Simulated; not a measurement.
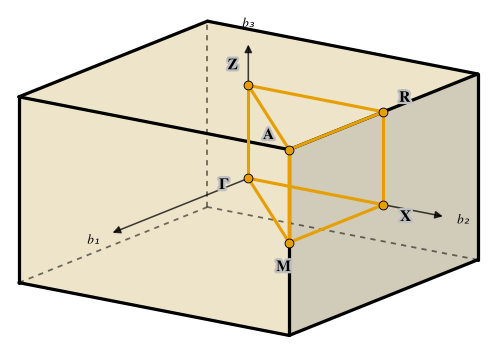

The figure shows the first Brillouin zone with its special points and a band path. Crystal: ThNCl, the geometry relaxed at fixed volume with DFT PBEsol, scalar-relativistic, plane waves, PAW; the starting structure was generated, so it need not be a known form of this composition. Geometry calculated from the standardised cell; symmetry tolerance 0.002 Å.

Labels and path follow the convention of Hinuma et al. (2017), as computed by seekpath; the arrows show the directions of the reciprocal primitive vectors b₁, b₂, b₃.

Q: Name the Bravais lattice of the crystal.

A: A primitive tetragonal lattice (tP; extended symbol tP1). The zone is a parallelepiped in its combinatorial type: 6 faces (6 with 4 edges), 12 edges, 8 vertices.

Q: Write the standard path through the labelled points.

A: Γ–X–M–Γ–Z–R–A–Z | X–R | M–A

The PBEsol fixed-volume relaxation behind this (6 atoms in its input) took 13 s of wall time on 4 threads (processor not recorded). The program was a development build.
